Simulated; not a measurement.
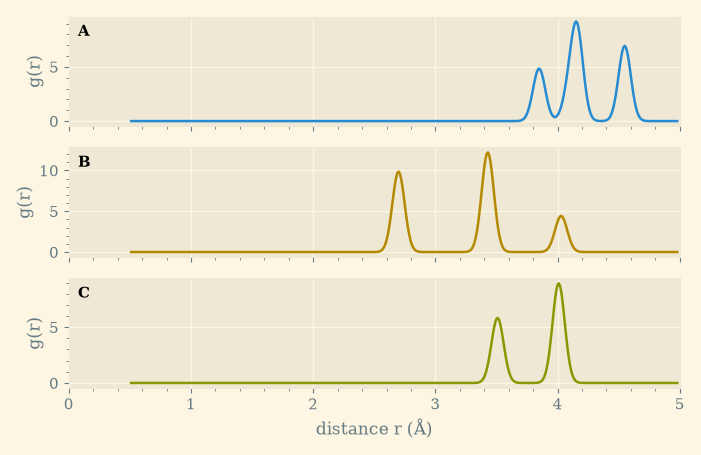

Calculated partial radial distribution functions of TlSe, each distance broadened by a Gaussian of σ = 0.05 Å. It is based on the geometry relaxed with DFT, r2SCAN+rVV10, plane waves, PAW.

```
Tl Se
1.0
     8.02237    0.00000    0.00000
     0.00000    8.02237    0.00000
     0.00000    0.00000    7.02822
Tl Se
8 8
Direct
  0.00000 0.00000 0.25000
  0.00000 0.00000 0.75000
  0.00000 0.50000 0.25000
  0.50000 0.00000 0.25000
  0.50000 0.50000 0.75000
  0.50000 0.50000 0.25000
  0.50000 0.00000 0.75000
  0.00000 0.50000 0.75000
  0.18018 0.68018 0.00000
  0.31982 0.18018 0.00000
  0.31982 0.81982 0.50000
  0.18018 0.31982 0.50000
  0.68018 0.18018 0.50000
  0.81982 0.68018 0.50000
  0.81982 0.31982 0.00000
  0.68018 0.81982 0.00000
```

Question: Assign each lettered curve to its atom pair.

Answer: panel A is Se–Se (first distance 3.85 Å); panel B is Tl–Se (first distance 2.70 Å); panel C is Tl–Tl (first distance 3.51 Å).

Question: Give the first two coordination shells of each pair (distances closer than 0.12 Å counted as one shell; neighbours averaged over all atoms of the first element).

Answer:
| pair | first shell (Å) | neighbours in it | second shell (Å) | neighbours in the second |
| --- | --- | --- | --- | --- |
| Se–Se | 3.85 | 2 Se per Se | 4.09–4.16 | 5 |
| Tl–Se | 2.70 | 2 Se per Tl | 3.43 | 4 |
| Tl–Tl | 3.51 | 2 Tl per Tl | 4.01 | 4 |

Cost: the r2SCAN+rVV10 relaxation behind this (8 atoms in its input) took 71 s of wall time on 2 threads of AMD EPYC 7R13 (Zen 3), with a peak memory of 1.8 GiB. Command: `dft run input.yaml --threads 2 --pin off --max-ram 29491MiB --backend cpu --events-out ev --progress --plain --runs-dir out`. The host was shared, and the program was a development build.
